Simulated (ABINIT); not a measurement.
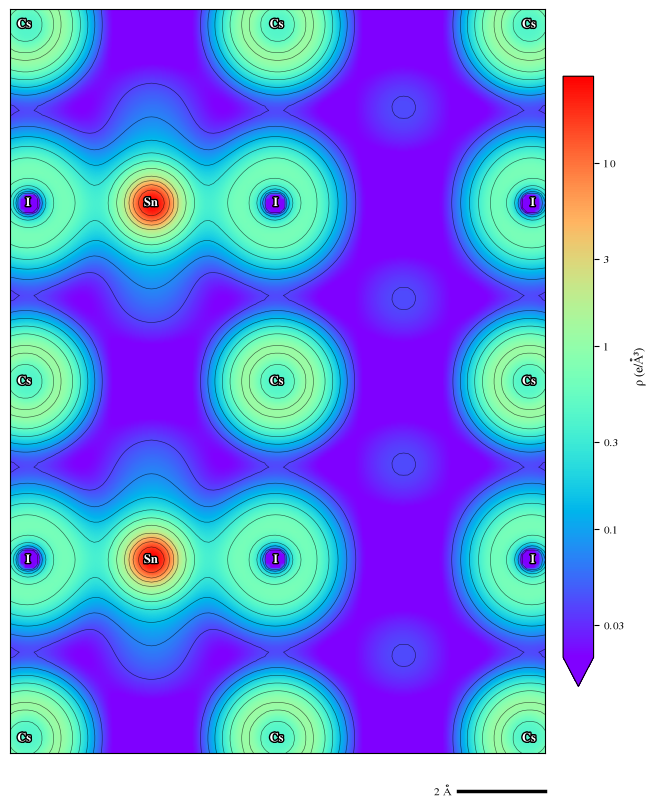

Figure. Cs$_{2}$SnI$_{6}$. Valence pseudo-density on the (101) plane of the conventional cell.

Space group Fm-3m.

Computed with ABINIT Kohn-Sham DFT of a periodic cell, LDA, JTH PAW LDA v2.0 in ABINIT 10.8.3.

Question: Interpret the plot.

Answer: Atoms in the plane: Cs, I and Sn. Sn–I (2.85 Å): ρ at the midpoint is about 0.37 e/Å³. Cs–I (4.11 Å): ρ is about 0.04 e/Å³ halfway. Between the atoms the lowest density in this plane is 0.006 e/Å³.

A run of the LDA single point behind this (9 atoms in its input) took 48 s of wall time on one thread of Arm Neoverse V2. Launch command: `abinit run.abi > log 2>&1`. The host was shared with other jobs.
